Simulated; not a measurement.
System: substitution (removed W, added Mn) in WS₂.

Starting cell:
```yaml
crystal:
  lattice:
    - [1.59390, 0.92020, 7.47440]
    - [-1.59390, 0.92020, 7.47440]
    - [0.00000, -1.84040, 7.47440]
  atoms:
    - { symbol: W, position: [0.00070, 0.00070, 0.00070] }
    - { symbol: S, position: [0.40410, 0.40410, 0.40410] }
    - { symbol: S, position: [0.26390, 0.26390, 0.26390] }
```

Method: charge states of a point defect in a periodic supercell, each relaxed, energies over the elements' standard states with the Fermi level at the host's valence band top, point-charge and potential alignment terms added, no band filling term, levels over that top; plane waves with PAW datasets; energies extrapolated to zero smearing. Level: PBE, allowed.

- host atoms in supercell: 39
- wave cutoff: 420 eV
- k mesh: 2×2×2
- occupations: Gaussian
- smearing width: 0.01 eV
- k shift: (0.5, 0.5, 0.5) (mesh steps)
- start displacement: 0.05 Å
- defect kind: substitution
- removed element: W
- added element: Mn
- defect place: (0.0007, 0.0007, 0.0007) (fraction of the host cell vector)
- host gap: 1.635 eV
- static dielectric xx yy zz: (11.59, 11.59, 3.21)

Predict the formation energy of each charge state against the Fermi level.

The stable charge changes at 0.62 eV (+1/0) and 1.20 eV (0/−1) above the valence band top. Of the charges run, the lowest is +1 at the valence band top, 0 at mid-gap and −1 at the conduction band bottom, 1.64 eV higher. With the Fermi level at mid-gap the formation energy is 1.8 eV against the elements' standard states.

```tsv
charge	formation energy with the Fermi level at the valence band top (eV)
+1	1.22
0	1.84
-1	3.04
```

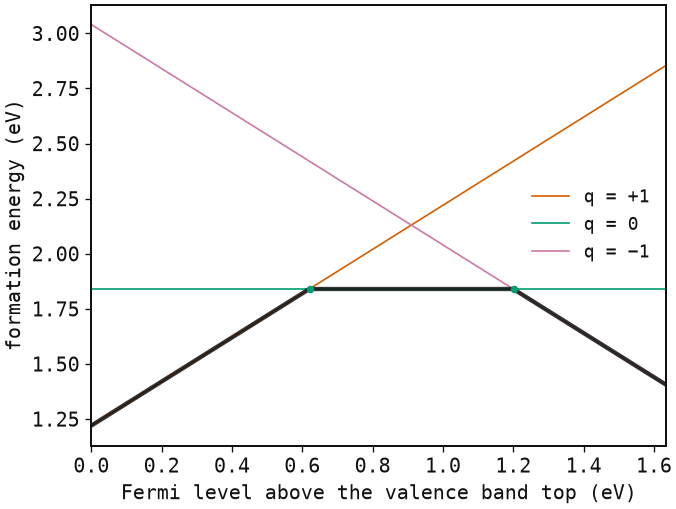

The thick line follows the lowest charge state; the axis spans the host's computed gap.

Limits of the calculation: a crossing between the sampled k points may be missed; another magnetic order may lie lower; charged cell in a neutralising background; coarse k mesh; random start near the defect, other minima possible; small supercell; starting moments lost.

Wall-clock times with 39 atoms in the input: PBE single point, 8.5 s; PBE relaxation (3 runs), 3.7 to 4.2 min each. They ran on 4 threads of Intel Xeon 6975P-C (Granite Rapids). Launch command: `dft run input.yaml --threads 4 --pin off --max-ram 10240MiB --backend cpu --events-out ev --progress --plain --runs-dir out`. The times give a sense of scale, and aren't a controlled comparison. The machines were shared, so the times are rough. The program was a development build.
